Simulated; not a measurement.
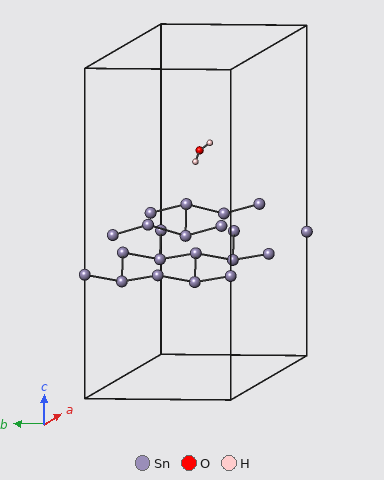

Drawn in the ball-and-stick manner and seen from a general direction. The parallelepiped is the simulation cell. Finite groups of bonded atoms are drawn whole. Cell: a = 9.413 Å, b = 9.413 Å, c = 22.804 Å, α = 90.00°, β = 90.00°, γ = 120.00°.

The solid is Sn₁₆H₂O. Counting shared atoms by their share gives 16 Sn, 2 H, 1 O, or 19 atoms.

Origin of the cell: a structure based on an entry of the Crystallography Open Database, from which, or from its relaxed cell, a slab was cut and an adsorbate added. The atoms were relaxed in a fixed cell with the program, DFT PBE, scalar-relativistic, plane waves, PAW, but for eight held in place.

Some atoms or directions were held in place while the rest relaxed, and force components of up to 0.6 eV/Å remain.

Time and hardware: the PBE relaxation behind this (19 atoms in its input) took 53 min of wall time on 4 threads of Arm Neoverse V1, with a peak memory of 4.6 GiB. The host was shared, and the program was a development build.
